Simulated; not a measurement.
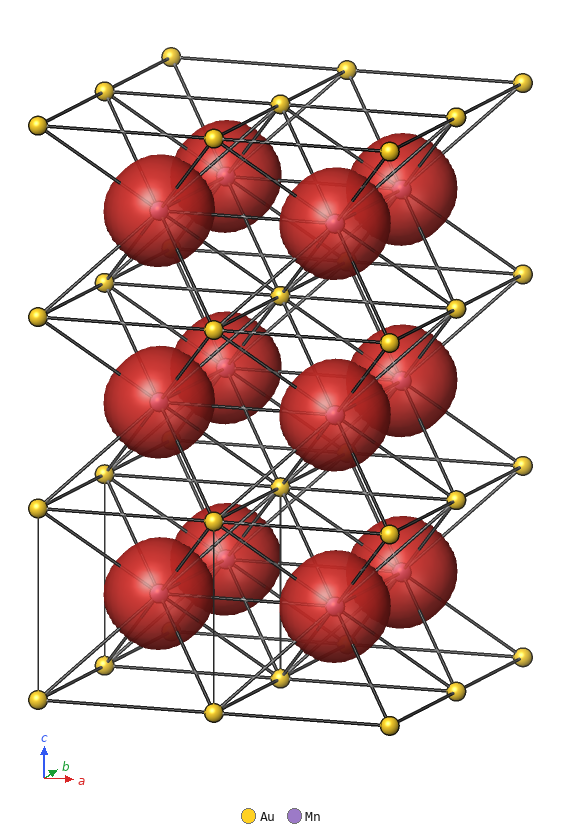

Figure. MnAu. Isosurface of the magnetisation density (up minus down) at +0.2 e/Å³ (red), seen slightly off an axis. Sticks mark near contacts.

Space group P4/mmm; a cell that goes back to a database of computed crystals (as listed there, or changed since), not necessarily the ambient phase; spin-polarised.

These are results of Kohn-Sham DFT of a periodic cell, PBE, built-in PAW, not measurements.

Core electrons are frozen (PAW), and the valence fields are smoothed inside the atomic spheres.

```yaml
crystal:
  lattice:
    - [3.18872, 0.00000, 0.00000]
    - [0.00000, 3.18872, 0.00000]
    - [0.00000, 0.00000, 3.30986]
  atoms:
    - { symbol: Au, position: [0.00000, 0.00000, 0.00000] }
    - { symbol: Mn, position: [0.50000, 0.50000, 0.50000] }
```

> Describe the spin distribution.

The largest spin moments sit on Mn: +3.9 μB in one cell of 2 atoms, with smaller moments on other sites: Au (up to +0.08 μB): parallel main moments, as the calculation's own cell holds one site of this kind. The cell of the calculation (2 atoms) carries 4.1 μB of net spin moment.

Run time: the PBE single point behind this (2 atoms in its input) took 4.9 s of wall time on 2 threads of Arm Neoverse V2, with a peak memory of 0.38 GiB. Launch command: `dft run input.yaml --threads 2 --pin off --max-ram 5632MiB --backend cpu --events-out ev --progress --plain --runs-dir out`. The host was shared with other jobs. The program was a development build.
